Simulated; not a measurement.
Consider this structure.

```
Ti
1.0
     3.95445    0.00000    0.00000
     0.00000    3.95445    0.00000
     0.00000    0.00000    3.95445
Ti
4
Cartesian
  0.0000 0.0000 0.0000
  0.0000 1.9772 1.9772
  1.9772 0.0000 1.9772
  1.9772 1.9772 0.0000
```

Question: Interpret the file: composition, symmetry and coordination.

Answer: The element is titanium. The atoms follow space group Fm-3m (No. 225); the Bravais lattice is face-centred cubic. It adopts the structure known as face-centred cubic (Cu type). The cell holds four atoms. About every Ti there are twelve Ti in a cuboctahedral arrangement at 2.80 Å. The bonds build a three-dimensional framework.

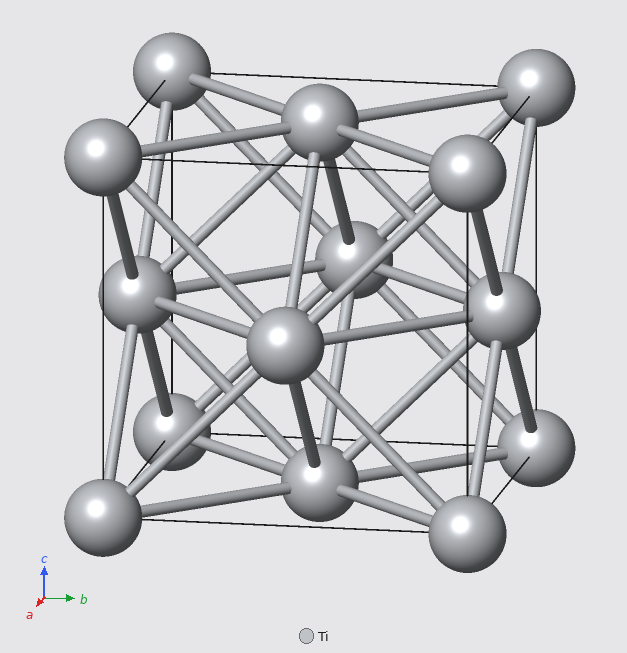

Ball-and-stick representation of a periodic structure, projected slightly off an axis. The frame is the conventional unit cell; atoms at its boundary are shown with their periodic copies.

The structure was taken from a structure as deposited in the Crystallography Open Database. The cell was then strained or its atoms displaced on purpose. An electronic-structure calculation with the program was run on it.

At this level of theory the run's own cell isn't at rest (compressed, at 10 GPa), so its distances can differ from those at equilibrium, the more so the softer the solid.

Time and hardware: the PBEsol single point behind this needed 0.97 s of wall time on 2 threads of AMD EPYC 9R45 (Zen 5), with a peak memory of 0.44 GiB. Launch command: `dft run input.yaml --threads 2 --pin off --max-ram 5120MiB --backend cpu --events-out ev --progress --plain --runs-dir out`. The host was shared with other jobs. The program was a development build.
